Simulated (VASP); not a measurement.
**Nd: 7 runs along one coordinate**

System: Nd (P6₃/mmc, 2 atoms in the cell).
Method: Kohn-Sham DFT of a periodic cell, PBE, VASP PAW PBE potentials, recommended, spin-polarised (VASP 6.6.1).

The 7 runs differ only in the geometry, by an even scaling of the cell at fixed fractional positions. The structure derives from an entry of the Crystallography Open Database.

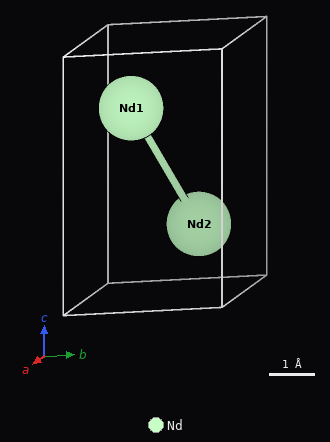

Figure 1. The structure of run 4 (ball-and-stick view of the cell of the calculation, seen slightly off an axis; atoms are numbered from 1 in the order of the input).

## INCAR of run 4
```
SYSTEM = Nd
ALGO = Normal ; EDIFF = 1E-7
ENCUT = 520 ; GGA = PE
ISIF = 2 ; ISMEAR = -1
ISPIN = 2 ; LASPH = .True.
LCHARG = .True. ; LELF = .True.
LMAXMIX = 6 ; LORBIT = 11
LREAL = .False. ; LVHAR = .True.
LWAVE = .False. ; MAGMOM = 3 3
NBANDS = 25 ; NELM = 100
PREC = Accurate ; SIGMA = 0.05
```

## KPOINTS of run 4
```
k-points
0
Gamma
  8 8 5
  0 0 0
```

## POSCAR of run 4
```
Nd
1.0
    3.6570000000      0.0000000000      0.0000000000
   -1.8285000000      3.1670549016      0.0000000000
    0.0000000000      0.0000000000      5.9020000000
Nd
2
Direct
    0.6666666667      0.3333333333      0.7500000000
    0.3333333333      0.6666666667      0.2500000000
```

Command:
```bash
cat potpaw_PBE.64/Nd/POTCAR > POTCAR
mpirun -np 1 vasp_std > vasp.out
```

Run 6 has the same physical settings and fractional positions; its lattice vectors (Å) are:
```
   3.705124    0.000000    0.000000
  -1.852562    3.208731    0.000000
   0.000000    0.000000    5.979667
```

## Results, with one run withheld

| run | volume per atom (Å³) | free energy per atom, from the lowest run given (meV) | pressure (GPa) |
| --- | --- | --- | --- |
| 1 | 32.128 | 16.33 | 1.69 |
| 2 | 32.811 | 9.49 | 1.20 |
| 3 | 33.495 | 4.54 | 0.83 |
| 4 | 34.178 | 1.41 | 0.38 |
| 5 | 34.862 | 0.00 | 0.01 |
| 6 | 35.545 | ? | ? |
| 7 | 36.229 | 1.78 | −0.74 |

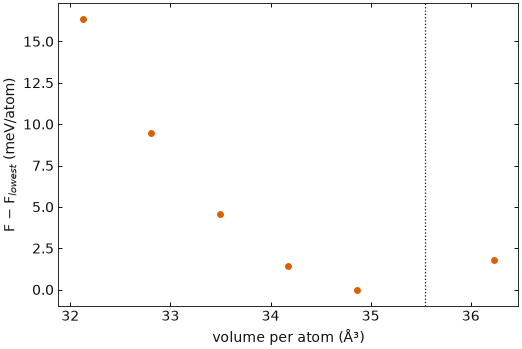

Figure 2. Free energy per atom of the runs given; the dotted line marks run 6.

Fit the runs given and predict run 6.

A cubic polynomial in V^(−2/3) (the Birch–Murnaghan form), fitted to the 6 runs given, misses them by at most 0.01 meV per atom. With x = V^(−2/3) − 0.09546 Å⁻², it reads F = 2.4593 + 2295 x + 4.9775e+05 x² − 4.5076e+06 x³ (meV per atom). At run 6 it gives 0.14 meV per atom, and the run itself gives 0.16. The slope of the fit gives a pressure −dF/dV of −0.21 GPa there, and the run prints −0.35 GPa. The two needn't agree exactly: the fit is approximate, and the printed stress carries an error of its own. The fit has its minimum at 35.133 Å³ per atom, where V d²F/dV² gives 18.6 GPa. Cell shape and fractional positions are held, so this is the stiffness under even scaling; the relaxed bulk modulus wasn't computed.

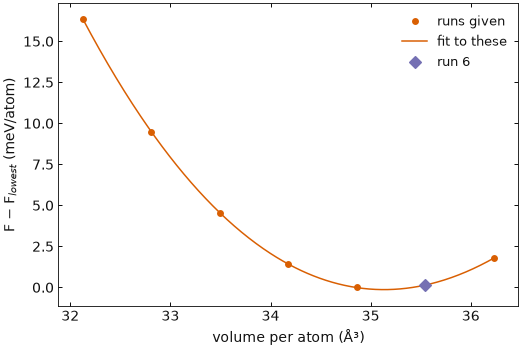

Figure 3. The fit and the withheld run.

## OSZICAR and lines of OUTCAR (run 6)
```
N       E                     dE             d eps       ncg     rms          rms(c)
DAV:   1     0.309932501470E+03    0.30993E+03   -0.97350E+03  3464   0.271E+03
DAV:   2     0.336352267127E+02   -0.27630E+03   -0.26503E+03  4292   0.385E+02
DAV:   3    -0.827263216823E+01   -0.41908E+02   -0.39384E+02  5395   0.211E+02
DAV:   4    -0.125183877660E+02   -0.42458E+01   -0.38974E+01  5702   0.530E+01
DAV:   5    -0.133808814550E+02   -0.86249E+00   -0.82872E+00  5564   0.179E+01    0.515E+01
DAV:   6    -0.457813466251E+02   -0.32400E+02   -0.39914E+02  4628   0.188E+02    0.775E+01
DAV:   7    -0.179893539833E+02    0.27792E+02   -0.24403E+01  4854   0.740E+01    0.374E+01
[...]
DAV:  21    -0.129968810795E+02   -0.53069E-04   -0.22110E-04  5574   0.116E-01    0.745E-02
DAV:  22    -0.129968931107E+02   -0.12031E-04   -0.67665E-05  5639   0.641E-02    0.318E-02
DAV:  23    -0.129968926760E+02    0.43470E-06   -0.17746E-05  5190   0.419E-02    0.519E-02
DAV:  24    -0.129968936583E+02   -0.98237E-06   -0.83694E-06  5407   0.261E-02    0.166E-02
DAV:  25    -0.129968931924E+02    0.46593E-06   -0.42735E-06  5494   0.187E-02    0.446E-03
DAV:  26    -0.129968930822E+02    0.11019E-06   -0.34695E-07  3902   0.515E-03    0.547E-03
DAV:  27    -0.129968936782E+02   -0.59599E-06   -0.11239E-07  3150   0.621E-03    0.215E-03
DAV:  28    -0.129968937920E+02   -0.11377E-06   -0.67267E-08  2702   0.394E-03    0.198E-03
DAV:  29    -0.129968938142E+02   -0.22207E-07   -0.36333E-08  2536   0.405E-03
   1 F= -.12996894E+02 E0= -.12966681E+02  d E =-.604254E-01  mag=     8.2392
[... from OUTCAR:]
  free energy    TOTEN  =       -12.99689381 eV
  energy without entropy =      -12.93646843  energy(sigma->0) =      -12.96668112
 E-fermi :   4.4124     XC(G=0):  -9.7129     alpha+bet :-11.5228
  free  energy   TOTEN  =       -12.9968938142 eV
  energy  without entropy=      -12.9364684325  energy(sigma->0) =      -12.96668112
```

Wall time of the runs with 2 atoms in the input: PBE single point, 2.4 min; PBE equation of state (5 runs), 2.4 to 3.2 min each. They ran on one MPI rank of AMD EPYC 9R45 (Zen 5). Each time covers all that its run computed. The hosts were shared with other jobs, which can slow a run.
